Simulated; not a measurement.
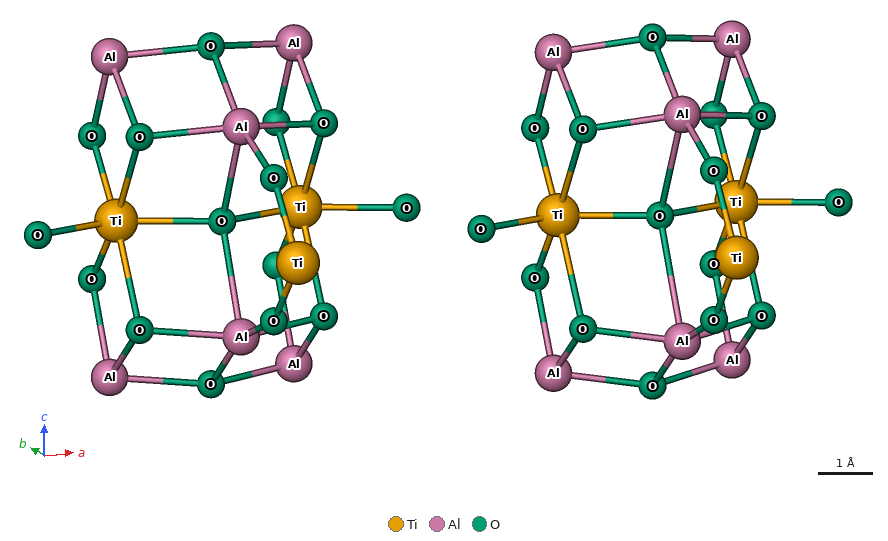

Two geometries of crystalline TiAl2O5 (set up in Cmcm), drawn at one scale. One is the start of a relaxation, the other its converged end. A ball-and-stick model of the atoms within 4.2 Å of the atom that moves most (axes of the conventional cell (2 times the calculation's cell)), seen slightly off an axis. Lengths and directions refer to the drawn axes.

Theory: DFT PBE+U, scalar-relativistic, plane waves, PAW. Settings: plane-wave cutoff 420 eV; k-point mesh 8 × 8 × 4; occupations gaussian; smearing width 0.02 eV; U Ti 4.0 eV; no spin polarisation; cell relaxed at fixed volume; force threshold 0.01 eV/Å; at most 30 steps.

Which one is relaxed?

Answer. The right one is the relaxed one. Case: volume × 1.10, shape and atoms relaxed. Over 8 accepted moves (11 points after the start) the energy falls by 69.0 meV per cell of the calculation. The largest force component goes from 0.22 to 0.0065 eV/Å. Pressure: −14.42 GPa at the start and −10.28 GPa at the end. The line search rejected the trial step at point 5 of the run, counted from 0. At 2 points the geometry stayed and the basis and grid were re-selected for the new cell (energy shift of 7.5 meV per cell of the calculation at most each time). The largest moves relative to the cell, 0.18 Å, are those of O atoms. By element the largest moves are O 0.18 Å, Ti 0.13 Å, Al 0.10 Å. The drawn cell changes at constant volume: a 3.702 → 3.587 Å (−3.1 %), b 9.778 → 9.787 Å (+0.1 %), c 10.220 → 10.538 Å (+3.1 %). Near-neighbour distances that change, for instance: Al–O 2.270 → 2.497 Å, O–Ti 2.256 → 2.366 Å, O–Ti 2.000 → 1.927 Å, Al–O 2.052 → 1.999 Å. Among the angles between lasting bonds that change: O–Ti–O 92.7° → 98.7°, Al–O–Al 148.0° → 143.2°, O–Ti–O 170.9° → 175.1°. The space group stays Cmcm (No. 63). The run took 2.9 min on 4 threads of Intel(R) Xeon(R) Platinum 8488C (Sapphire Rapids), with other jobs on the host, peak memory 1.4 GiB.
